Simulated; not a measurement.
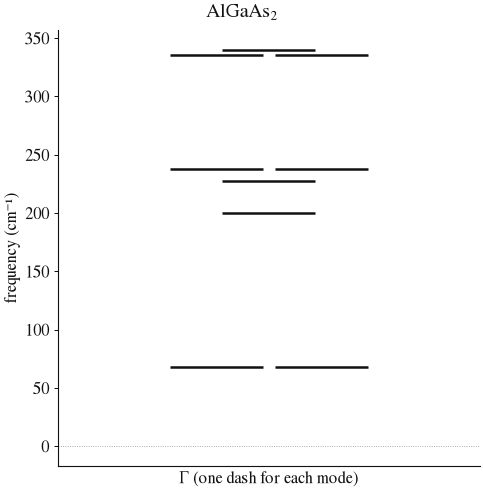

Plotted: zone-centre optical phonon frequencies (the three acoustic modes are left out) for AlGaAs₂, space group R3m (No. 160).

The given structure:
```yaml
crystal:
  lattice:
    - [2.04211, 1.17901, 6.66757]
    - [-2.04211, 1.17901, 6.66757]
    - [0.00000, -2.35802, 6.66757]
  atoms:
    - { symbol: Al, position: [0.99974, 0.99974, 0.99974] }
    - { symbol: Ga, position: [0.50015, 0.50015, 0.50015] }
    - { symbol: As, position: [0.12463, 0.12463, 0.12463] }
    - { symbol: As, position: [0.62548, 0.62548, 0.62548] }
```

Method: harmonic phonon frequencies at the zone centre with atoms at rest in the given cell, without the long-range term of polar modes, the three translations left out, imaginary frequencies are negative; plane waves with PAW datasets, Γ-centred k mesh. Level: PBE, no spin polarisation.

- wave cutoff: 420 eV
- k mesh: 12×12×12
- occupations: fixed
- volume relative to the relaxed cell: 1.02
- phonon method: linear response

**Is the structure dynamically stable by these modes?**

No frequency is imaginary, so the structure is stable to these displacements (zone-boundary modes weren't tested here).

**What is the highest frequency?**

The highest mode lies at 339.9 cm⁻¹ (without the field of polar modes).

Caveats: a crossing between the sampled k points may be missed; response not fully shown to be converged on the k mesh.

The computed values:

```csv
frequency (cm⁻¹)
67.8
67.8
199.8
227.2
238.1
238.1
335.3
335.3
339.9
```

Time and hardware: the PBE phonon run behind this took 13 min (wall time) on 2 threads of Intel Xeon 6975P-C (Granite Rapids), with a peak memory of 5.2 GiB. The command was `dft run input.yaml --threads 2 --pin off --max-ram 7168MiB --backend cpu --events-out ev --progress --plain --runs-dir out`. The host was shared, and the program was a development build.
